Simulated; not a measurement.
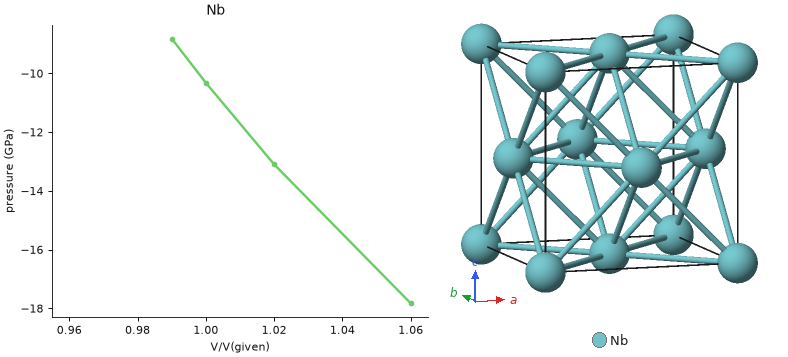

Plotted: pressure against V/V(given) for Nb, space group Fm-3m (No. 225). The conventional cell is drawn beside the plot.

Cell as given: a = 2.991 Å, b = 2.991 Å, c = 2.991 Å, α = 60.00°, β = 60.00°, γ = 60.00°; 1 atom.

Computed with an electronic-structure code: periodic Kohn-Sham DFT of a crystal at fixed atoms, scaled to the stated factor times the given cell; pressure positive in compression. Level: LDA.

method all-electron PAW; relativity scalar; k mesh 13×13×13; occupations Fermi–Dirac; smearing width 0.03 eV; nucleus Gaussian.

V(given) is 18.92 Å³/atom.

The point at V/V(given) 0.96 is left out of the plot. What does the calculation give there?

```
V/V(given)  pressure (GPa)
      0.96            -3.8
```

Keep in mind: the volumes run don't bracket the minimum of the energy, so any equilibrium value is extrapolated.

Run times: 5 timed runs behind this needed 2 to 3.4 s of wall time each (median 2.1 s), on one thread of Intel Xeon 6975P-C (Granite Rapids). The hosts were shared with other jobs. The program was a development build.
